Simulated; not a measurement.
## MnInO3: single-point calculation (part 1 of 2)

- system: MnInO3 (10 atoms in the cell)
- method: DFT, PBEsol, plane waves, PAW, spin-polarised

The structure derives from a Materials Project entry. Some settings of this run were made unusual or wrong on purpose.

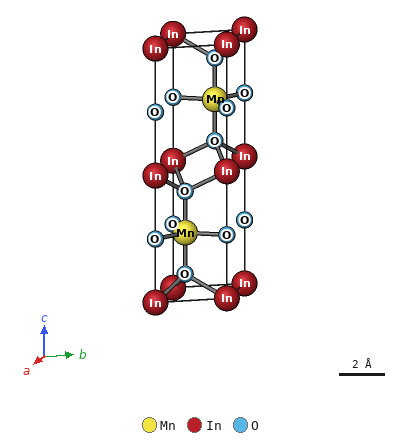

Fig. 1: The input geometry (ball-and-stick view of the cell of the calculation, seen slightly off an axis). An atom can appear more than once, as a periodic image. Near neighbours in the periodic cell (some may lie outside the picture): Mn has 5 O at 1.91 to 1.94 Å; In has 6 O at 2.19 Å; O has 3 In at 2.19 Å and 1 Mn at 1.91 Å; O has 3 Mn at 1.94 Å.

## Input
```yaml
crystal:
  lattice:
    - [3.3607366873, 0.0, 0.0]
    - [-1.6803683436, 2.9104833466, 0.0]
    - [0.0, 0.0, 11.7268048943]
  atoms:
    - { symbol: Mn, position: [0.6666666667, 0.3333333333, 0.25], spin: 3.36 }
    - { symbol: Mn, position: [0.3333333333, 0.6666666667, 0.75], spin: 3.36 }
    - { symbol: In, position: [0.0, 0.0, 0.5] }
    - { symbol: In, position: [0.0, 0.0, 0.0] }
    - { symbol: O, position: [0.6666666667, 0.3333333333, 0.4129602994] }
    - { symbol: O, position: [0.3333333333, 0.6666666667, 0.5870397006] }
    - { symbol: O, position: [0.3333333333, 0.6666666667, 0.9129602994] }
    - { symbol: O, position: [0.6666666667, 0.3333333333, 0.0870397006] }
    - { symbol: O, position: [0.0, 0.0, 0.25] }
    - { symbol: O, position: [0.0, 0.0, 0.75] }
basis:
  ecutwfc: 420
kpoints:
  mp_grid: { grid: [12, 12, 4] }
hamiltonian:
  xc: pbesol
scf:
  occupations: { method: gaussian, width: 0.1 }
  convergence: { dr2_threshold: 1.0e-16 }
  max_iter: 80
output:
  forces: true
  eigenvalues: true
  stress: true
magnetization:
  spin_polarized: true
```

Machine: 1 thread of Arm Neoverse V1, 24 GiB of memory available, shared host.

Launched with:
```bash
dft run input.yaml --threads 1 --pin off --max-ram 2560MiB --backend cpu --events-out ev --progress --plain --runs-dir out
```

## Log
```
Engine: dft, aarch64-unknown-linux-gnu
Pseudopotentials: kind: paw
Pseudopotential: Mn, paw, valence charge 15, recommended cutoff 420 eV (normal), Mn.paw
Pseudopotential: In, paw, valence charge 13, recommended cutoff 420 eV (normal), In.paw
Pseudopotential: O, paw, valence charge 6, recommended cutoff 420 eV (normal), O.paw
Functional definition: PBEsol
  exchange = pbesol_x
  correlation = pbesol_c
Crystal: 10 atoms, lattice volume = 114.704 Å³
Basis set: ecut = 420 eV, 2271 PW (Γ), exchange–correlation on 48×48×160 points (8 copies of the dense FFT grid, shifted against one another)
Bands: 60, of which v1, the nominal top of the filled ones, is band 46 counted from 1 (45 counted from 0)
Symmetry: 24 space group operations
Space group: P63/mmc (ITA 194), of the structure as read, at distance tolerance 4.9e-5 Å
Magnetic group: BNS 194.263 (UNI 1493), of the structure as read, at distance tolerance 4.9e-5 Å
k-points: 57 of 576
Non-local potential: Mn, projectors of the file, l = 0: 3, l = 1: 2, l = 2: 3, l = 3: 1
Non-local potential: In, projectors of the file, l = 0: 2, l = 1: 2, l = 2: 2, l = 3: 2
Non-local potential: O, projectors of the file, l = 0: 2, l = 1: 2, l = 2: 1
PAW form: soft (Blöchl's): semilocal exchange-correlation on the pseudo side does not see the compensation charge
PAW frozen core: Mn, regenerated for the run's functional, and the local potential with it (the file was generated under x = pbe(κ = 0.804, μ = 0.2195149727645171), c = pbe(β = 0.06672455060314922))
PAW frozen core: In, regenerated for the run's functional, and the local potential with it (the file was generated under x = pbe(κ = 0.804, μ = 0.2195149727645171), c = pbe(β = 0.06672455060314922))
PAW frozen core: O, regenerated for the run's functional, and the local potential with it (the file was generated under x = pbe(κ = 0.804, μ = 0.2195149727645171), c = pbe(β = 0.06672455060314922))
PAW one-centre angular grid: Mn, 590 points (default); XC on 64 Gauss nodes
PAW one-centre angular grid: In, 590 points (default); XC on 64 Gauss nodes
PAW one-centre angular grid: O, 110 points (default); XC on 64 Gauss nodes
Initial density: superposition of atomic densities (chi_scale 0.1, normalization cell, long waves kept (reshape's long-wave potential 0.10 eV rms))
Starting moments: Σ|m| = 6.72 μB on 2 of 10 sites
Initial wavefunctions: pseudopotential atomic-orbital guess
Functional: x = pbesol(κ = 0.804, μ = 0.12345679012345678), c = pbesol(β = 0.046)
```

Time and hardware: the run behind this (10 atoms in its input) took 2.9 min of wall time on one thread of Arm Neoverse V1. The machine was shared, and the program was a development build.
